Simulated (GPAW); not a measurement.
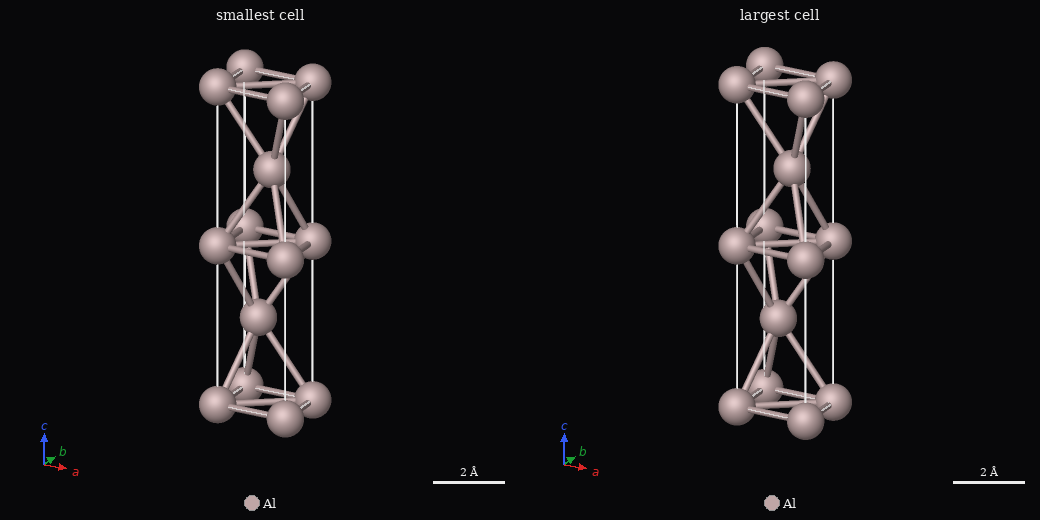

Al, double hexagonal close-packed (α-La type), space group P6₃/mmc (No. 194), relaxed (cell and atoms, zero pressure) with five choices of dispersion term on top of PBEsol; the smallest and the largest of the relaxed conventional cells are drawn to one scale (sticks follow a distance rule). The start was a structure listed in the Materials Project. This isn't the form of Al at room conditions, which is fcc.

Alike in all runs: GPAW 26.7.0; functional PBEsol; potentials PAW data sets generated in the run's folder for this functional; cutoff 600 eV; k mesh 9 × 9 × 3 on the run's cell of 4 atoms; occupations fermi-dirac, width 0.05 eV; no spin polarisation; no spin-orbit coupling. All runs are metallic.

| level | volume (Å³/atom) | a (Å) | c (Å) |
| --- | --- | --- | --- |
| D3 | 15.92 | 2.809 | 9.317 |
| D3(BJ) | 15.61 | 2.792 | 9.250 |
| D4 | 15.85 | 2.806 | 9.300 |
| none | 16.25 | 2.828 | 9.381 |
| D3(BJ)-ATM | ? | ? | ? |

Question: Fill in the row of D3(BJ)-ATM.

Answer: Volume 15.66 Å³/atom; a 2.795 Å; c 9.260 Å. That is between D3(BJ) and D4 in volume.

Question: Order the levels by the relaxed volume, smallest first.

Answer: D3(BJ) (15.61 Å³/atom), D3(BJ)-ATM (15.66 Å³/atom), D4 (15.85 Å³/atom), D3 (15.92 Å³/atom), none (16.25 Å³/atom). Rows within a few tenths of a per cent can't be told apart.

Caveat: the grids may change between steps; pairwise dispersion terms can overbind metals strongly.

Run times: 5 timed runs behind this (inputs of 4 atoms) needed 42 to 59 s of wall time each (median 50 s), on one thread of Intel Xeon Platinum 8488C (Sapphire Rapids). Of these: PBEsol+D3 cell relaxation, 42 s; PBEsol+D4 cell relaxation, 46 s; PBEsol+D3(BJ) cell relaxation, 50 s; PBEsol cell relaxation, 59 s. The times give a sense of scale, and aren't a controlled comparison. The hosts were shared, so the times are rough.
